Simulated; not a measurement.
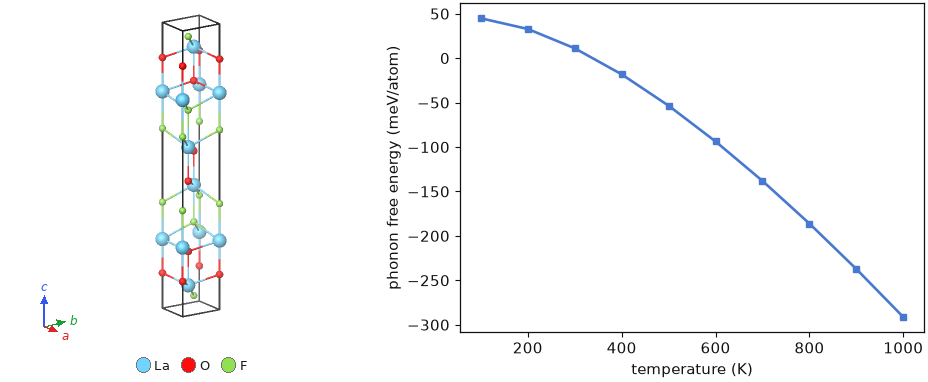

Calculation: plane-wave density functional theory, PAW datasets, Gaussian smearing 0.05 eV: harmonic lattice thermodynamics at fixed volume from displacements in the supercell given. Level: PBEsol, no spin polarisation.

- PAW set: soft_2
- wave cutoff: 420 eV
- symmetry use: detected
- k mesh of unit cell: 8×8×8
- supercell: (2, 2, 2)

Structure:
```
CELL_PARAMETERS angstrom
2.00688 1.15867 6.68950
-2.00688 1.15867 6.68950
0.00000 -2.31735 6.68950
ATOMIC_POSITIONS crystal
La 0.24176 0.24176 0.24176
La 0.75824 0.75824 0.75824
O 0.12311 0.12311 0.12311
O 0.87689 0.87689 0.87689
F 0.37103 0.37103 0.37103
F 0.62897 0.62897 0.62897
```

Caption: Phonon free energy against temperature for LaOF, space group R-3m (No. 166). The conventional cell is drawn beside the plot.

The phonon free energy falls from 45 meV/atom at temperature 100 K to −291 meV/atom at 1000 K. The zero point phonon energy is 47 meV/atom.

The PBEsol phonon run behind this took 20 min (wall time) on 4 threads of Arm Neoverse V1, with a peak memory of 6.3 GiB. The command was `dft run input.yaml --threads 4 --pin off --max-ram 8192MiB --backend cpu --events-out ev --progress --plain --runs-dir out`. The host was shared with other jobs. The program was a development build.
